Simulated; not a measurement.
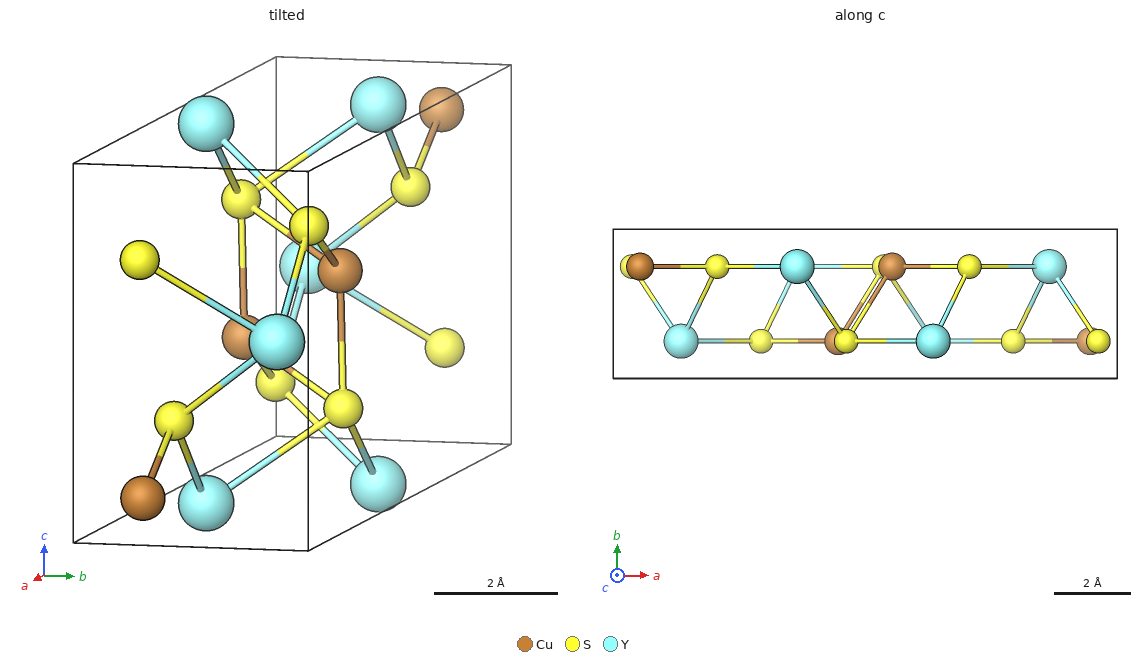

View slightly off an axis and along the c axis, drawn as a ball-and-stick model. The frame is the conventional unit cell; atoms at its boundary are shown with their periodic copies. Cell: a = 13.37 Å, b = 3.96 Å, c = 6.25 Å, α = 90.00°, β = 90.00°, γ = 90.00°.

Where the cell comes from: a structure as deposited in the Crystallography Open Database, scaled to 98.1 % of the listed volume. No relaxation was applied. It was run through an electronic-structure code as a DFT input.

### What structure is drawn here?

Formula: YCuS₂. The atoms follow space group Pnma (No. 62); the Bravais lattice is primitive orthorhombic. Content of the cell: 4 Y, 4 Cu, 8 S (Z = 4). Around each Cu lie four S in a distorted tetrahedral arrangement at about 2.3 to 2.5 Å. Around each Y lie six S in a distorted octahedral arrangement at about 2.7 to 2.8 Å. S takes two kinds of site: 4c with three Cu and three Y (about 2.3 to 2.5 Å to Cu, 2.8 Å to Y); 4c with three Y and one Cu (about 2.7 Å to Y, 2.3 Å to Cu). Some metal-metal contacts may not be counted. The bonds build a three-dimensional framework.

Theory: DFT, PAW plane waves, PBE. Numerical settings: an energy cutoff of 420 eV, k-points on a 2×7×4 grid, Fermi-Dirac smearing of 0.018 eV, no spin polarisation.

### Is the electronic structure metallic or gapped?

A semiconductor at this level, with a gap of 1.80 eV on the k-mesh.

### How charged are the atoms, by the Bader scheme?

Y +1.94 e; Cu +0.45 e; S -1.19 e.

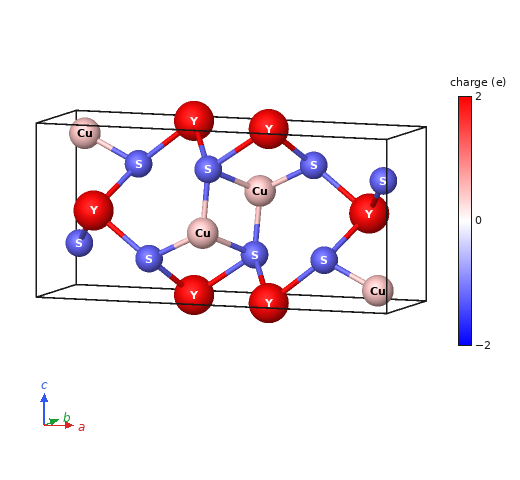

The atoms coloured by those charges. The run's cell of 16 atoms is drawn.

### Can this geometry be taken as optimised?

No. The largest force is 0.25 eV/Å, on S. The pressure is 1.5 GPa, so the cell would expand.

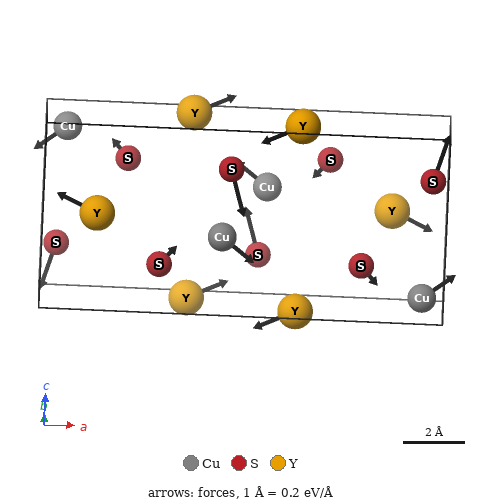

The forces as arrows. The run's cell of 16 atoms is drawn.

Run time: the run behind this (16 atoms in its input) took 4.5 min of wall time on one thread (processor not recorded). The program was a development build.
